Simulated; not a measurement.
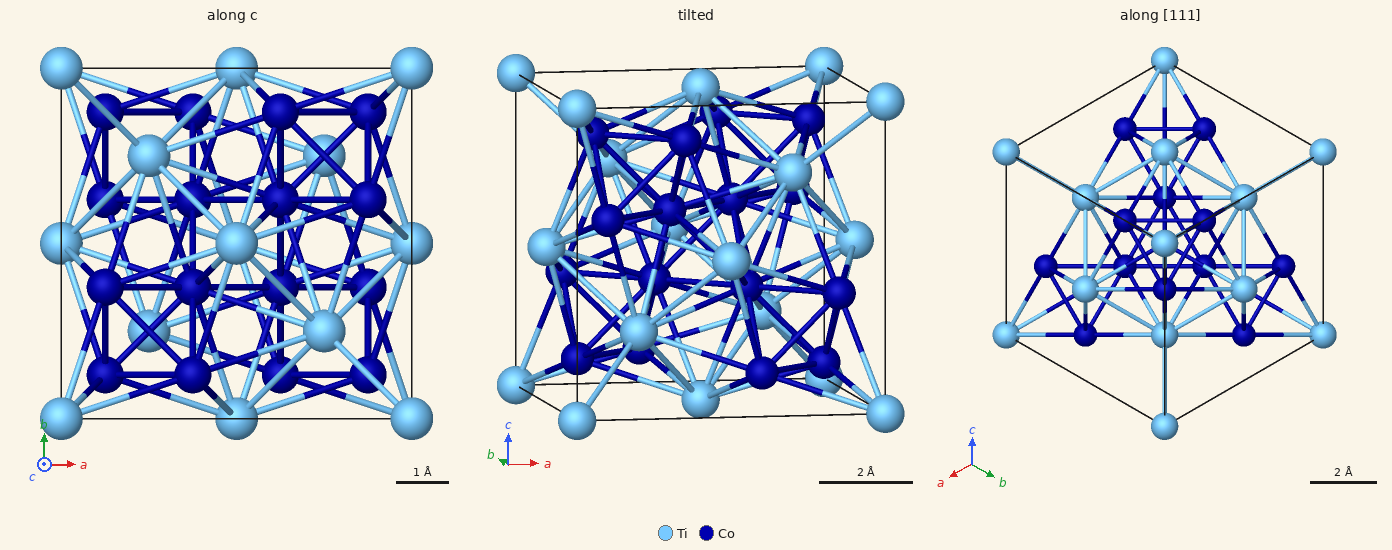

An orthographic ball-and-stick view of the structure, along the c axis, slightly off an axis and along [111]. Lines trace the edges of the conventional unit cell.

Lattice: a = 6.82 Å, b = 6.82 Å, c = 6.82 Å, α = 90.00°, β = 90.00°, γ = 90.00°.

Contacts drawn as bonds: Co–Co up to 2.70 Å, Co–Ti up to 3.17 Å, Ti–Ti up to 3.24 Å (cut-off distances).

Formula?

TiCo$_{2}$. The cell holds 8 Ti, 16 Co, counting shared atoms by their share.

To which lattice type does it belong?

Face-centred cubic.

Which of the 230 space groups is it?

Fd-3m (No. 227), with Ti on 8a and Co on 16d.

To which atoms is each Co bonded?

Six Ti and six Co (about 2.8 Å to Ti, 2.4 Å to Co).

How do the bonded atoms link up through the crystal?

The bonds build a three-dimensional framework.

The model was built from a structure as deposited in the Crystallography Open Database. The cell was then strained or its atoms displaced on purpose. It went into a calculation with the program.

At this level of theory the cell isn't at rest (stretched, at -9 GPa), so its distances can differ from those at equilibrium, the more so the softer the solid.

Run time: the r2SCAN single point behind this (6 atoms in its input) needed 2.7 min of wall time on one thread of Arm Neoverse V1, with a peak memory of 0.86 GiB. Launch command: `dft run input.yaml --threads 1 --pin off --max-ram 2560MiB --backend cpu --events-out ev --progress --plain --runs-dir out`. The host was shared, and the program was a development build.
